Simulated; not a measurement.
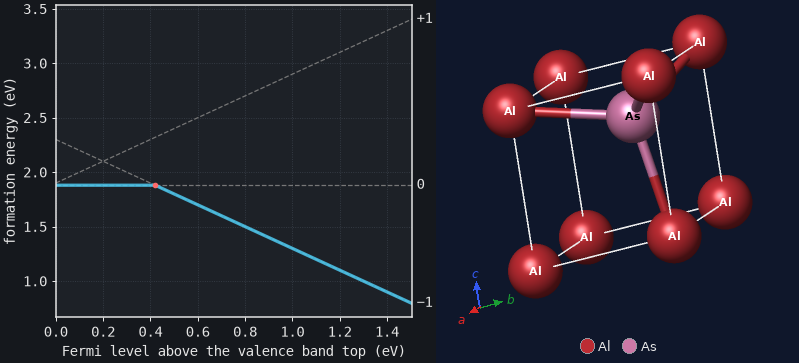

The figure shows the formation energy of each charge state against the Fermi level for substitution (removed Al, added Mn) in AlAs. The thick line follows the lowest charge state; the axis spans the host's computed gap. The cell is drawn beside the plot.

Cell as given: a = 4.050 Å, b = 4.050 Å, c = 4.050 Å, α = 60.00°, β = 60.00°, γ = 60.00°; 2 atoms.

Computed with an electronic-structure code: charge states of a point defect in a periodic supercell, each relaxed, energies over the elements' standard states with the Fermi level at the host's valence band top, point-charge and potential alignment terms added, no band filling term, levels over that top; plane waves with PAW datasets; energies extrapolated to zero smearing. Level: PBE, allowed.

```json
{"setting": "host atoms in supercell", "value": "32"}
{"setting": "wave cutoff", "value": "420 eV"}
{"setting": "k mesh", "value": "2×2×2"}
{"setting": "occupations", "value": "Gaussian"}
{"setting": "smearing width", "value": "0.01 eV"}
{"setting": "k shift", "value": "(0.5, 0.5, 0.5) (mesh steps)"}
{"setting": "start displacement", "value": "0.05 Å"}
{"setting": "defect kind", "value": "substitution"}
{"setting": "removed element", "value": "Al"}
{"setting": "added element", "value": "Mn"}
{"setting": "defect place", "value": "(0, 0, 0) (fraction of the host cell vector)"}
{"setting": "host gap", "value": "1.504 eV"}
{"setting": "static dielectric xx yy zz", "value": "(11.56, 11.56, 11.56)"}
```

Q: At which Fermi levels does the stable charge change?

A: The stable charge changes at 0.42 eV (0/−1) above the valence band top.

Q: Which charge is stable in p-type, intrinsic and n-type conditions?

A: Of the charges run, the lowest is 0 at the valence band top, −1 at mid-gap and −1 at the conduction band bottom, 1.50 eV higher.

Limits of the calculation: charged cell in a neutralising background; coarse k mesh; narrow smearing for a metal; potential alignment in doubt; random start near the defect, other minima possible; small supercell.

Wall time of the runs with 32 atoms in the input: PBE single point, 13 s on 4 threads of Arm Neoverse V1; PBE relaxation (3 runs), 87 s to 1.9 min each on 4 threads of Intel Xeon 6975P-C (Granite Rapids). Launch command of the longest: `dft run input.yaml --threads 4 --pin off --max-ram 10240MiB --backend cpu --events-out ev --progress --plain --runs-dir out`. The times give a sense of scale, and aren't a controlled comparison. The machines were shared with other jobs. The program was a development build.
